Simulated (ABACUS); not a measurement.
**Single-point calculation at one volume of an equation of state, with input and output: WO$_{3}$ (part 3 of 3)**

The same run, continued: WO$_{3}$ (8 atoms in the cell); Kohn-Sham DFT of a periodic cell, PBEsol, SPMS ONCV 1.0 PBE, no spin polarisation (ABACUS 3.10.1); cutoff 1142.88 eV, 4×4×6 k-mesh, fermi-dirac of 0.05 eV. The structure derives from an entry of the Crystallography Open Database. It belongs to a series of runs on one base structure; here: volume scaled by 1.06.

Geometry of the input (Å; fractional positions):
```
5.4071  0.0000  0.0000
0.0000  5.4071  0.0000
0.0000  0.0000  4.0120
W  0.0000  0.5000  0.0664
W  0.5000  0.0000  0.9336
O  0.0000  0.5000  0.5060
O  0.5000  0.0000  0.4940
O  0.2500  0.2500  0.0000
O  0.2500  0.7500  0.0000
O  0.7500  0.7500  0.0000
O  0.7500  0.2500  0.0000
```

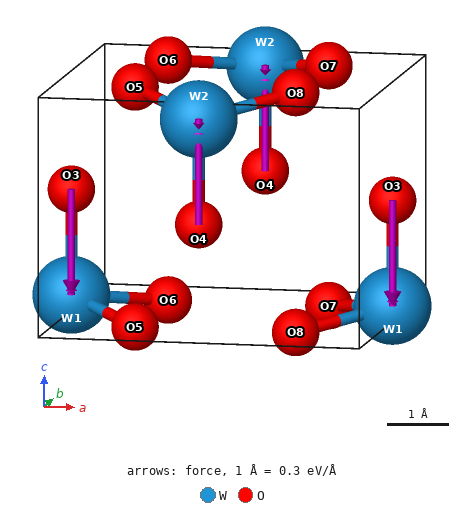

**Figure 1.** Forces on the atoms as pink arrows (ball-and-stick view of the cell of the calculation, seen slightly off an axis; atoms are numbered from 1 in the order of the input). The largest act on O3, O4 (0.53 eV/Å). The geometry is not a stationary point of this energy.

### Key numbers

- outcome: converged
- space group (tolerance 0.01 Å): P4/nmm (129)
- electrons treated: 64
- free energy: −6817.2139 eV
- Fermi energy: 5.540 eV
- gap on the k-point mesh: 0.51 eV
- pressure: −9.82 GPa
- largest force (length of the vector): 0.532 eV/Å
- wall time: 97 s (CPU time 6.4 min)
- peak memory: 1 GiB

### Remarks

Spin–orbit coupling is left out, which matters for W. The cell is under a tension of 9.8 GPa at this level, so it is not at its equilibrium volume.

Hardware used: 4 MPI ranks of Intel Xeon Platinum 8175M (Skylake/Cascade Lake). The host was shared with other jobs.
